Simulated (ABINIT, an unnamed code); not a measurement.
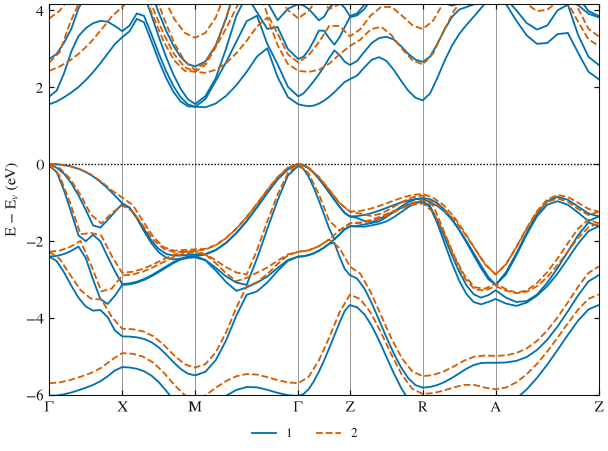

Band structures of AlGaP₂, space group P-4m2 (No. 115), 4 atoms in the cell (a = 3.865 Å, c = 5.456 Å (tetragonal axes)), by two methods on the same cell. Each is counted from its own valence-band top.

Which curve is which? The methods: PBEsol (unnamed-code LAPW), TB-mBJ (ABINIT).

1 is PBEsol (unnamed-code LAPW); 2 is TB-mBJ (ABINIT). PBEsol (unnamed-code LAPW) gives a gap of 1.48 eV along the path and TB-mBJ (ABINIT) gives a gap of 2.37 eV along the path.

Settings. PBEsol (unnamed-code LAPW): all-electron LAPW, no spin polarisation, no spin-orbit coupling, 7×7×5 k mesh, Fermi-Dirac smearing of 0.05 eV (unnamed code). TB-mBJ (ABINIT): JTH PAW LDA v2.0, no spin polarisation, no spin-orbit coupling, 5×5×4 k mesh, 653 eV cutoff, Fermi-Dirac smearing of 0.05 eV (ABINIT 10.8.3 (patched build)).

The two runs differ in program as well. The cell comes from a database of computed structures, and whether it is the stable form of this composition wasn't checked. LDA, GGA and most meta-GGA functionals understate gaps. TB-mBJ (ABINIT): the constant c of TB-mBJ comes from the pseudo density here, which moves gaps by up to 0.3 eV between sets of potentials. TB-mBJ (ABINIT): the PAW data sets were made with another functional.

Wall times with 4 atoms in the input: PBEsol band structure in the unnamed code, 22 s on 2 threads of Arm Neoverse V2. The times give a sense of scale. The hosts were shared with other jobs. The unnamed code was a development build.
